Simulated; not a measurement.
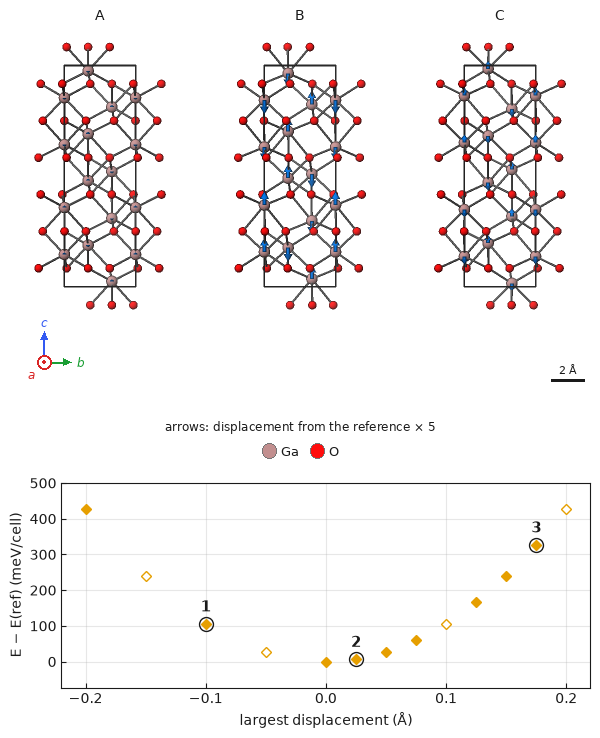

Crystalline Ga2O3 (R-3c): a normal mode at the zone centre is frozen in with the cell fixed, the amplitude being the largest displacement of an atom. The frames are shuffled; the numbered points of the plot belong to them. Hollow markers are points alike by symmetry, not computed again. A ball-and-stick model of the conventional cell (3 times the calculation's cell), repeated 1 × 1 × 1 with one cell outlined, seen along the a axis. Blue arrows: displacements from the reference. Lengths and directions refer to the drawn axes.

These are results of DFT PBE, scalar-relativistic, plane waves, PAW, not measurements. (plane-wave cutoff 420 eV; k-point mesh 6 × 6 × 6; occupations gaussian; smearing width 0.05 eV; no spin polarisation). Energies (free energies at the smearing named) are counted from the relaxed crystal.

Q: Which frame belongs to which numbered point?

A: Point 1 is frame C (the amplitude −0.10 Å, 106 meV/cell); 2 is frame A (the amplitude 0.025 Å, 7 meV/cell); 3 is frame B (the amplitude 0.175 Å, 327 meV/cell). The harmonic wavenumber of the mode is 143 cm⁻¹, a stable vibration. The lowest computed point lies at the amplitude 0.00 Å (0 meV/cell). The end points stand at 429 meV/cell (−0.20 Å) and 429 meV/cell (0.20 Å). The well is symmetric. At the highest point the shortest interatomic distance is 1.90 Å, against 1.95 Å in the reference. The distortion takes the space group from R-3c to R-3.

Wall time of the runs, where recorded: PBE single point (9 runs, 10 atoms), 6.6 to 9.1 s each; PBE phonon run, 2.5 min. They ran on 2 threads of Arm Neoverse V2 or Intel Xeon Platinum 8259CL (Skylake/Cascade Lake). Launch command: `dft run input.yaml --threads 2 --pin off --max-ram 5120MiB --backend cpu --events-out ev --progress --plain --runs-dir out`. The times give a sense of scale, and aren't a controlled comparison. The hosts were shared, and the program was a development build.
